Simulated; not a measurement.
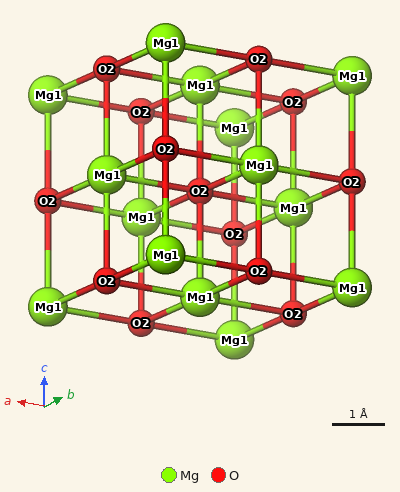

*The structure as given in the input (ball-and-stick view of the cell 4 times as large as that of the calculation, set on its symmetry axes, seen at an oblique angle; atoms are numbered from 1 in the order of the input). An atom can appear more than once, as a periodic image.*

**Single-point calculation, with input and output: MgO (charge −6)**

- system: MgO (Fm-3m, 2 atoms in the cell, total charge −6)
- method: DFT, PBE, plane waves, PAW, no spin polarisation

The structure derives from an entry of the Crystallography Open Database. Some settings of this run were made unusual or wrong on purpose. Figures and captions count atoms from 1; the log counts them from 0 in places.

### What the program printed
```
Engine: dft, aarch64-unknown-linux-gnu
Pseudopotentials: kind: paw
Pseudopotential: Mg, paw, valence charge 10, recommended cutoff 420 eV (normal), Mg.paw
Pseudopotential: O, paw, valence charge 6, recommended cutoff 420 eV (normal), O.paw
Functional definition: PBE
  parameter kappa = 0.804
  parameter beta = 0.06672455060314922
  exchange = pbe_x(kappa = kappa, mu = beta*pi^2/3)
  correlation = pbe_c(beta = beta)
Crystal: 2 atoms, lattice volume = 19.468 Å³
Basis set: ecut = 420 eV, 339 PW (Γ), exchange–correlation on 48×48×48 points (8 copies of the dense FFT grid, shifted against one another)
Bands: 15, of which v1, the nominal top of the filled ones, is band 11 counted from 1 (10 counted from 0)
Symmetry: 48 space group operations
Space group: Fm-3m (ITA 225), of the structure as read, at distance tolerance 2.7e-5 Å
k-points: 47 of 1000
Non-local potential: Mg, projectors of the file, l = 0: 3, l = 1: 2, l = 2: 1
Non-local potential: O, projectors of the file, l = 0: 2, l = 1: 2, l = 2: 1
PAW form: soft (Blöchl's): semilocal exchange-correlation on the pseudo side does not see the compensation charge
PAW one-centre angular grid: Mg, 110 points (default); XC on 64 Gauss nodes
PAW one-centre angular grid: O, 110 points (default); XC on 64 Gauss nodes
Initial density: superposition of atomic densities (neutral atoms scaled as one to the charged cell's electrons: chi_scale 0, normalization atom), corrected by the library's trained network
Initial wavefunctions: pseudopotential atomic-orbital guess
Functional: x = pbe(κ = 0.804, μ = 0.2195149727645171), c = pbe(β = 0.06672455060314922)
SCF iter   1: F=—  HF=-2499.381942 eV  |F-HF|=—  |Δ(HF+E_count)|=         —  Δρ=1.55e0  dr2=2.71e2  ethr=1.77e-3  ⟨swp⟩=5.2  Hψ=3435  notcnv=0
preconditioner: auto → none  [metal: Δε(μ)=0.030 eV  Ē_g=18.383 eV  σ=0.050 eV  W_gap=0.30  n_scr=8 (ndim 8)  ℏωp=37.6 eV  f_vac=0.000  D(μ)=2.75/eV (n_scr^D=50)  sad-step TF]
SCF iter   2: F=—  HF=-2435.091540 eV  |F-HF|=—  |Δ(HF+E_count)|=    6.43e1  Δρ=8.40e-1  dr2=9.15e1  ethr=1.77e-3  ⟨swp⟩=4.0  Hψ=2930  notcnv=0  defer=8
SCF iter   3: F=—  HF=-2394.912599 eV  |F-HF|=—  |Δ(HF+E_count)|=    4.02e1  Δρ=2.47e-1  dr2=6.91e0  ethr=1.77e-3  ⟨swp⟩=4.5  Hψ=3015  notcnv=0  defer=3
SCF iter   4: F=—  HF=-2390.924742 eV  |F-HF|=—  |Δ(HF+E_count)|=    3.99e0  Δρ=7.30e-2  dr2=5.56e-1  ethr=1.77e-3  ⟨swp⟩=4.7  Hψ=2222  notcnv=0  defer=4
SCF iter   5: F=—  HF=-2390.822813 eV  |F-HF|=—  |Δ(HF+E_count)|=   1.02e-1  Δρ=3.24e-2  dr2=1.01e-1  ethr=1.77e-3  ⟨swp⟩=2.3  Hψ=1424  notcnv=0  defer=3
SCF iter   6: F=—  HF=-2390.772256 eV  |F-HF|=—  |Δ(HF+E_count)|=   5.06e-2  Δρ=1.98e-3  dr2=4.03e-4  ethr=4.60e-4  ⟨swp⟩=3.0  Hψ=1604  notcnv=0  defer=1
SCF iter   7: F=—  HF=-2390.772184 eV  |F-HF|=—  |Δ(HF+E_count)|=   7.19e-5  Δρ=2.58e-4  dr2=7.29e-6  ethr=1.83e-6  ⟨swp⟩=2.0  Hψ=1237  notcnv=0  defer=1
SCF iter   8: F=—  HF=-2390.772181 eV  |F-HF|=—  |Δ(HF+E_count)|=   3.56e-6  Δρ=3.47e-6  dr2=1.02e-9  ethr=4.55e-10  ⟨swp⟩=3.1  Hψ=2953  notcnv=0
SCF iter   9: F=-2390.772181 eV  HF=-2390.772181 eV  |F-HF|=4.55e-12  |Δ(HF+E_count)|=  1.70e-10  Δρ=3.11e-7  dr2=7.48e-12  ethr=4.63e-12  ⟨swp⟩=1.5  Hψ=2100  notcnv=0
SCF 1 converged in 9 iterations: F = -2390.772181 eV  dr2 = 7.48e-12
  greatest PAW one-centre occupation: 1.005 electrons in one spin orbital (limit 2), on the Mg atom at site 0 (counted from 0), in its partial waves of l = 1
```

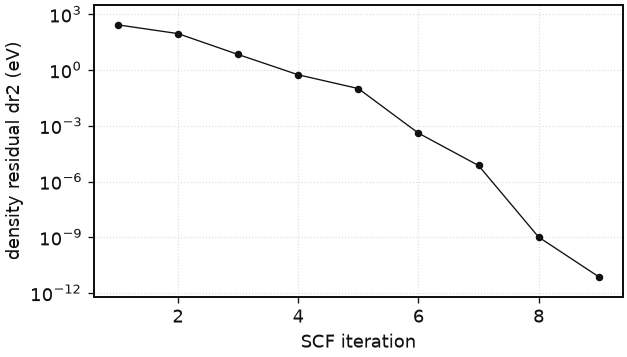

*Convergence of the self-consistent field: density residual dr2 against the SCF iteration.*

The residual falls at every step.

```
SCF converged after 9 iterations
Free energy (F): -2390.772181 eV
Harris-Foulkes:  -2390.772181 eV  (|F-HF|=4.55e-12)
Internal energy: -2390.770759 eV  (E = F + TS)
E sigma→0 (E₀):  -2390.771470 eV
Entropy (-TS):   -0.001422 eV (-0.711 meV/atom)
Fermi energy:    20.046315 eV
--- Per-component energies (eV) ---
  E_band       = -218.763525
  E_kinetic    = 389.429317
  E_local      = -1610.187694  (includes V_loc(G=0)·N_el)
  E_nonlocal   = 171.649179
  E_hartree    = 558.830072
  E_xc         = -175.080533
  E_vxc        = -226.657478  (∫ρ·V_xc dr)
  E_paw        = -453.631063  (= ΣΔE_a)
  E_vpaw       = -60.659862  (= ΣTr[D̂ρ^β])
  E_aug_tail   = 0.002889  (compensation charges beyond the density's cutoff)
  E_ewald      = -1271.782925
  E_smearing   = -0.001422  (= −TS)
  E_closure    = -0.000000  (closes the sum)
  E_deformation_potential = -105.669361  (in the stress; not in F)
  Σ components = -2390.772181   (vs F -2390.772181, Δ=0.00e0)
--- Forces (eV/Å), atoms counted from 1 ---
  atom   1  Mg    -0.00000000     0.00000000    -0.00000000
  atom   2  O      0.00000000    -0.00000000     0.00000000
  max |Σ_I F_I| component: 2.48e-29 eV/Å
--- Stress (GPa, compression-positive) ---
      125.198868       0.000000       0.000000
        0.000000     125.198868       0.000000
        0.000000       0.000000     125.198868
  P = ⅓ Tr σ = 125.1989 GPa (1251.989 kbar)
```

This output came from the following input.

### Input
```yaml
crystal:
  lattice:
    - [0.0, 2.135149143, 2.135149143]
    - [2.135149143, 0.0, 2.135149143]
    - [2.135149143, 2.135149143, 0.0]
  atoms:
    - { symbol: Mg, position: [0.0, 0.0, 0.0] }
    - { symbol: O, position: [0.5, 0.5, 0.5] }
basis:
  ecutwfc: 420
  ecutrho_ratio: 4
kpoints:
  mp_grid: { grid: [10, 10, 10] }
hamiltonian:
  xc: pbe
scf:
  occupations: { method: gaussian, width: 0.05 }
  max_iter: 100
output:
  forces: true
  stress: true
total_charge: -6
```

Launch command:
```bash
dft run input.yaml --threads 4 --pin off --max-ram 8192MiB --backend cpu --events-out ev --progress --plain --runs-dir out
```

### Outcome

| quantity | value |
| --- | --- |
| outcome | converged |
| space group (tolerance 0.01 Å) | Fm-3m (225) |
| electrons treated | 22 |
| free energy | −2390.7722 eV |
| Fermi energy | 20.046 eV |
| pressure | 125.20 GPa |
| largest force (length of the vector) | under 0.001 eV/Å |
| hardware | 4 threads of Arm Neoverse V1, 24 GiB of memory available, shared host |
| wall time | 0.61 s (CPU time 1.8 s) |
| peak memory | 0.26 GiB |

### Diagnosis

This input holds a deliberate fault: a charge that the system can't hold (`total_charge`). So large a charge makes the cell unphysical, and its energy depends on the uniform background. The run converged all the same; its numbers are those of the faulty input and shouldn't be used. The cell is charged and computed with a neutralising background, so its energy and pressure depend on the cell and aren't those of a real crystal.
